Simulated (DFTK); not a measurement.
# WC (Qusongite) (P-6m2) in DFTK: notebook, part 2 of 2

DFTK 0.8.2. Earlier steps stand in the parts before.

## Step 10: Band structure, r2SCAN

run.jl

```julia
using DFTK
using PseudoPotentialData
using Unitful, UnitfulAtomic
using LinearAlgebra, Printf
include("save.jl")
disable_threading()

lines = readlines("WC.cif")
tag(name) = parse(Float64, split(only(filter(startswith(name), lines)))[2])
a, b, c = tag.(["_cell_length_a", "_cell_length_b", "_cell_length_c"])
α, β, γ = deg2rad.(tag.(["_cell_angle_alpha", "_cell_angle_beta", "_cell_angle_gamma"]))
cx, cy  = cos(β), (cos(α) - cos(β) * cos(γ)) / sin(γ)
lattice = austrip(1u"Å") * [a b*cos(γ) c*cx; 0 b*sin(γ) c*cy; 0 0 c*sqrt(1 - cx^2 - cy^2)]
sites     = split.(lines[findlast(startswith("_atom_site_"), lines)+1:end])
symbols   = [Symbol(s[2]) for s in sites]
positions = [parse.(Float64, s[5:7]) for s in sites]
pseudopotentials = Dict(:C => "C.upf", :W => "W.upf")
elements = Dict(s => ElementPsp(s, pseudopotentials; rcut=10.0) for s in unique(symbols))
atoms    = [elements[s] for s in symbols]

build_model(lattice, positions; symmetries=true) =
    model_DFT(lattice, atoms, positions;
              functionals=r2SCAN(),
              temperature=austrip(0.05u"eV"),
              smearing=Smearing.FermiDirac(),
              symmetries)
Ecut  = 45.0  # hartree
kgrid = [7, 7, 6]
tol   = 1e-6
to_GPa = ustrip(uconvert(u"GPa", 1u"hartree/bohr^3"))

model = build_model(lattice, positions)
basis = PlaneWaveBasis(model; Ecut, kgrid)
display(basis)
scfres = self_consistent_field(basis;
                               tol,
                               nbandsalg=AdaptiveBands(model; n_bands_converge=21),
                               solver=ScfAndersonSolver())
display(scfres.energies)
@printf "Fermi level: %.6f eV\n" ustrip(auconvert(u"eV", something(scfres.εF, NaN)))
forces = compute_forces_cart(scfres)
println("Forces (eV/Å)")
for (s, f) in zip(symbols, forces)
    @printf "%-3s %12.6f %12.6f %12.6f\n" s ustrip.(auconvert.(u"eV/Å", f))...
end
stress = compute_stresses_cart(scfres)
println("Stress (GPa)")
display(round.(stress * to_GPa; digits=4))
println("Levels at the first k-point (eV): ", round.(ustrip.(auconvert.(u"eV", scfres.eigenvalues[1][1:scfres.n_bands_converge])); digits=4))
save_scf!(scfres; forces, stress)

points = Dict("G" => [0.0, 0.0, 0.0], "A" => [0.0, 0.0, 0.5], "H" => [0.3333333333, 0.3333333333, 0.5], "K" => [0.3333333333, 0.3333333333, 0.0], "L" => [0.5, 0.0, 0.5], "M" => [0.5, 0.0, 0.0])
segments = [("G", "M", 6), ("M", "K", 3), ("K", "G", 6), ("G", "A", 5), ("A", "L", 6), ("L", "H", 3), ("H", "A", 6), ("L", "M", 5), ("K", "H", 5)]
kcoords = vcat([[points[a] + t * (points[b] - points[a]) for t in range(0, 1, n)] for (a, b, n) in segments]...)
bands = compute_bands(scfres, ExplicitKpoints(kcoords); n_bands=23, tol=1e-5)
for (k, ε) in zip(bands.basis.kpoints, bands.eigenvalues)
    @printf "%d %8.4f %8.4f %8.4f " k.spin k.coordinate...
    println(join([@sprintf("%9.4f", e) for e in ustrip.(auconvert.(u"eV", ε .- scfres.εF))]))
end
results["band_energies"] = rows(bands.eigenvalues); results["band_kpoints"] = rows(kcoords)
```

WC.cif

```cif
data_WC
_cell_length_a 2.90650000
_cell_length_b 2.90650000
_cell_length_c 2.83660000
_cell_angle_alpha 90.00000000
_cell_angle_beta 90.00000000
_cell_angle_gamma 120.00000000
_space_group_name_H-M_alt 'P1'
_space_group_name_Hall 'P 1'
_space_group_IT_number 1
loop_
_space_group_symop_operation_xyz
'x,y,z'
loop_
_atom_site_label
_atom_site_type_symbol
_atom_site_symmetry_multiplicity
_atom_site_Wyckoff_symbol
_atom_site_fract_x
_atom_site_fract_y
_atom_site_fract_z
_atom_site_occupancy
W1 W 1 a 0.0000000000 0.0000000000 0.0000000000 1
C1 C 1 a 0.6666666667 0.3333333333 0.5000000000 1
```

Potentials or basis: SG15 1.2 (PBE).

Launch:

```console
$ julia --threads=1 run.jl  # save.jl only writes the numbers to a file and isn't shown; printed stress counts tension as positive
```

Hardware: 1 thread of Intel Xeon at 2.50GHz (Skylake/Cascade Lake), shared host.

Results (log left out):

| Item | Value |
| --- | --- |
| Free energy | -7540.5621 eV |
| Pressure | -8.5 GPa |
| Band gap on the k mesh | none (metal or under the smearing width) |

Stress tensor (GPa, compression positive):
```
 -7.06   0.00   0.00
  0.00  -7.06   0.00
  0.00   0.00 -11.44
```

Levels at the corners of the path, in eV from the Fermi level:
| point | band 12 | band 13 | band 14 | band 15 | band 16 | band 17 | band 18 | band 19 | band 20 | band 21 |
| --- | --- | --- | --- | --- | --- | --- | --- | --- | --- | --- |
| Γ | -15.14 | -4.46 | -3.49 | -3.49 | 0.17 | 3.03 | 3.03 | 5.82 | 5.82 | 6.88 |
| M | -11.84 | -7.22 | -3.78 | -3.70 | -0.45 | 2.17 | 4.37 | 4.82 | 7.11 | 10.24 |
| K | -11.17 | -6.68 | -4.65 | -3.61 | 0.50 | 0.91 | 2.09 | 3.15 | 9.30 | 15.70 |
| Γ | -15.14 | -4.46 | -3.49 | -3.49 | 0.17 | 3.03 | 3.03 | 5.82 | 5.82 | 6.88 |
| A | -11.24 | -8.77 | -2.14 | -2.14 | -0.71 | -0.71 | 3.59 | 4.73 | 4.73 | 10.68 |
| L | -12.03 | -6.64 | -4.50 | -4.35 | 0.27 | 4.21 | 5.04 | 6.68 | 9.32 | 10.78 |
| H | -11.73 | -7.40 | -5.61 | -1.69 | -0.78 | 4.27 | 6.18 | 7.54 | 10.03 | 10.14 |
| A | -11.24 | -8.77 | -2.14 | -2.14 | -0.71 | -0.71 | 3.59 | 4.73 | 4.73 | 10.68 |
| L | -12.03 | -6.64 | -4.50 | -4.35 | 0.27 | 4.21 | 5.04 | 6.68 | 9.32 | 10.78 |
| M | -11.84 | -7.22 | -3.78 | -3.70 | -0.45 | 2.17 | 4.37 | 4.82 | 7.11 | 10.24 |
| K | -11.17 | -6.68 | -4.65 | -3.61 | 0.50 | 0.91 | 2.09 | 3.15 | 9.30 | 15.70 |
| H | -11.73 | -7.40 | -5.61 | -1.69 | -0.78 | 4.27 | 6.18 | 7.54 | 10.03 | 10.14 |

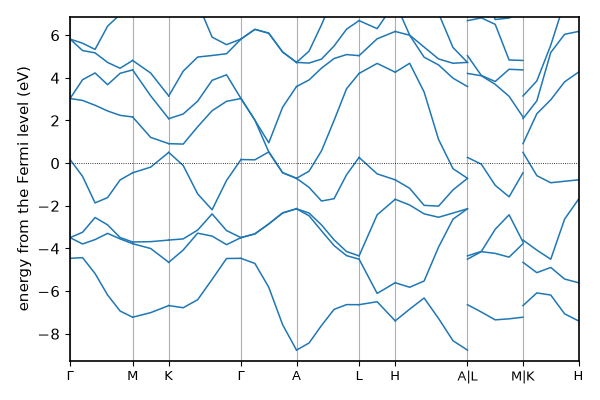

Bands along the path. Deeper bands lie below the picture.

Caveat: the k mesh is coarse (spacing up to 0.37 Å⁻¹), so the values aren't converged; the potentials were made for another functional, which shifts forces and pressure; spin-orbit coupling is left out, which moves the levels of the heavy elements.

## Step 11: Equation of state, RPBE

run.jl

```julia
using DFTK
using PseudoPotentialData
using Unitful, UnitfulAtomic
using LinearAlgebra, Printf
include("save.jl")
disable_threading()

lines = readlines("WC.cif")
tag(name) = parse(Float64, split(only(filter(startswith(name), lines)))[2])
a, b, c = tag.(["_cell_length_a", "_cell_length_b", "_cell_length_c"])
α, β, γ = deg2rad.(tag.(["_cell_angle_alpha", "_cell_angle_beta", "_cell_angle_gamma"]))
cx, cy  = cos(β), (cos(α) - cos(β) * cos(γ)) / sin(γ)
lattice = austrip(1u"Å") * [a b*cos(γ) c*cx; 0 b*sin(γ) c*cy; 0 0 c*sqrt(1 - cx^2 - cy^2)]
sites     = split.(lines[findlast(startswith("_atom_site_"), lines)+1:end])
symbols   = [Symbol(s[2]) for s in sites]
positions = [parse.(Float64, s[5:7]) for s in sites]
pseudopotentials = PseudoFamily("cp2k.nc.sr.pbe.v0_1.semicore.gth")
elements = Dict(s => ElementPsp(s, pseudopotentials) for s in unique(symbols))
atoms    = [elements[s] for s in symbols]

build_model(lattice, positions; symmetries=true) =
    model_DFT(lattice, atoms, positions;
              functionals=[:gga_x_rpbe, :gga_c_pbe],
              temperature=austrip(0.05u"eV"),
              smearing=Smearing.FermiDirac(),
              symmetries)
Ecut  = 58.0  # hartree
kgrid = [6, 6, 6]
tol   = 1e-6
to_GPa = ustrip(uconvert(u"GPa", 1u"hartree/bohr^3"))

results["points"] = []
for scale in [0.94, 0.96, 0.98, 1.0, 1.02, 1.04, 1.06]
    println("\n=== scale = ", scale)
    model = build_model(cbrt(scale) * lattice, positions)
    basis = PlaneWaveBasis(model; Ecut, kgrid)
    t0 = time()
    scfres = self_consistent_field(basis;
                                   tol,
                                   nbandsalg=AdaptiveBands(model; n_bands_converge=14))
    seconds = time() - t0
    @printf "SCF: %d iterations, %.1f s\n" scfres.n_iter seconds
    forces = compute_forces_cart(scfres)
    stress = compute_stresses_cart(scfres)
    @printf "V = %.5f Å^3  F = %.8f Ha  max force = %.5f eV/Å  p = %.4f GPa\n" ustrip(auconvert(u"Å^3", model.unit_cell_volume)) scfres.energies.total ustrip(auconvert(u"eV/Å", maximum(norm, forces))) (-tr(stress) / 3 * to_GPa)
    push!(results["points"], save_scf!(scfres; forces, stress, d=Dict{String,Any}("seconds" => seconds, "n_matvec" => get(scfres, :n_matvec, 0))))
end

# third-order Birch-Murnaghan fit in x = V^(-2/3)
V = [0.94, 0.96, 0.98, 1.0, 1.02, 1.04, 1.06] * abs(det(lattice))
E = [p["total"] for p in results["points"]]
x = V .^ (-2 / 3)
c = [x .^ 0 x x .^ 2 x .^ 3] \ E
Δ = c[3]^2 - 3c[2] * c[4]
if Δ > 0
    x0 = (-c[3] + sqrt(Δ)) / 3c[4]
    B0 = 4 / 9 * x0^(7 / 2) * (2c[3] + 6c[4] * x0)
    @printf "V0 = %.4f Å^3  B0 = %.2f GPa\n" ustrip(auconvert(u"Å^3", x0^(-3 / 2))) B0 * to_GPa
end
```

WC.cif is that of step 10.

Potentials or basis: cp2k.nc.sr.pbe.v0_1.semicore.gth (PBE, GTH).

Launch:

```console
$ julia --threads=1 run.jl  # save.jl only writes the numbers to a file and isn't shown; printed stress counts tension as positive
```

The run converged. Its results:

```yaml
Equilibrium_volume: "10.49 Å³/atom (rough: see the caveat)"
Bulk_modulus_at_fixed_shape_and_positions: 379 GPa (rough)
```

Energy against volume, from the lowest point:
```
volume (Å³/atom)  energy (meV/atom)
           9.754              69.29
           9.961              34.18
          10.169              11.74
          10.376               0.72
          10.584               0.00
          10.791               8.64
          10.999              25.58
```

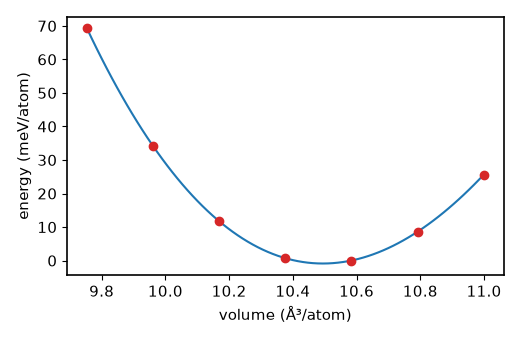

The points and the Birch-Murnaghan fit.

Caveat: the k mesh is coarse (spacing up to 0.42 Å⁻¹), so the values aren't converged; the cutoff is short for these potentials, so energies and forces aren't converged, fitted volumes are rough and the log's stress (off by 3 to 10 GPa or more in trials) isn't used; the cell was scaled at fixed shape and fractional positions, which overstates the stiffness of a crystal with free parameters, most of all of layers and chains; the potentials were made for another functional, which shifts forces and pressure.
